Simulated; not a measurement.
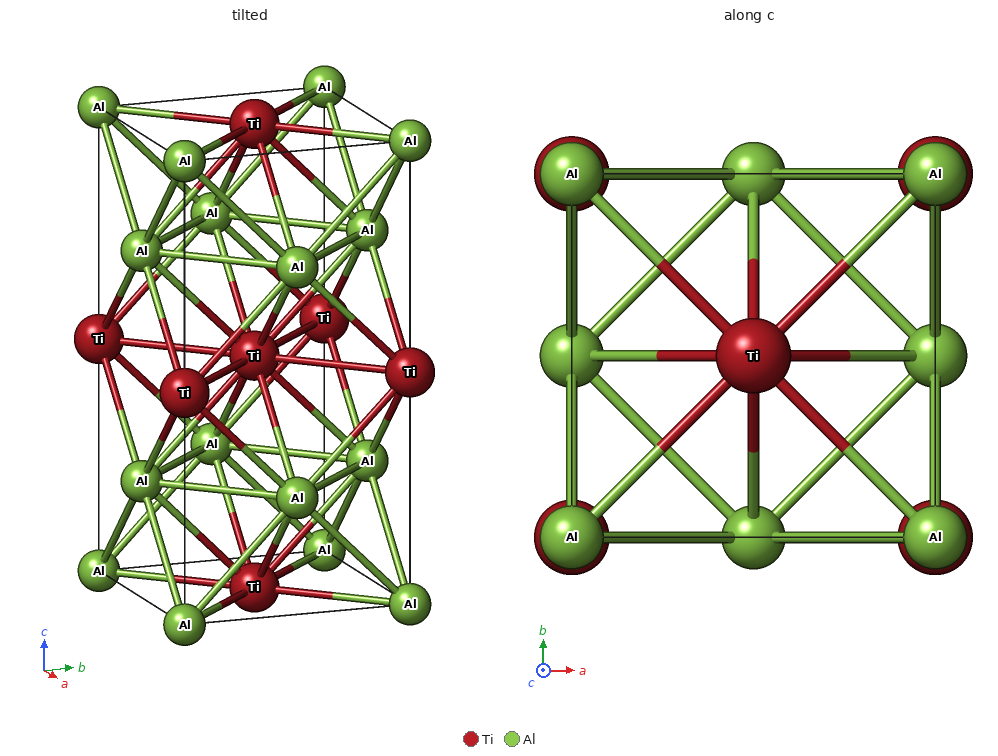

This ball-and-stick model is shown slightly off an axis and along the c axis. Lines trace the edges of the conventional unit cell.

- It has the composition Ti3Al5.
- Space group: P4/mmm (No. 123). Lattice: primitive tetragonal.
- The cell has 8 atoms, namely 3 Ti, 5 Al.
- Ti takes three kinds of site: 1b with eight Al and four Ti in a cuboctahedral arrangement; 1c with twelve Al in a cuboctahedral arrangement; 1d with eight Al and four Ti in a cuboctahedral arrangement. Al takes two kinds of site: 4i with six Ti and six Al in a cuboctahedral arrangement; 1a with eight Al and four Ti in a cuboctahedral arrangement.
- The bonds build a three-dimensional framework.

The cell started as a structure listed in the Materials Project. The cell was then strained or its atoms displaced on purpose. It was the input of a calculation with the program.

The r2SCAN single point behind this (8 atoms in its input) took 11 s of wall time on 2 threads of Intel Xeon 6975P-C (Granite Rapids), with a peak memory of 0.81 GiB. The host was shared, and the program was a development build.
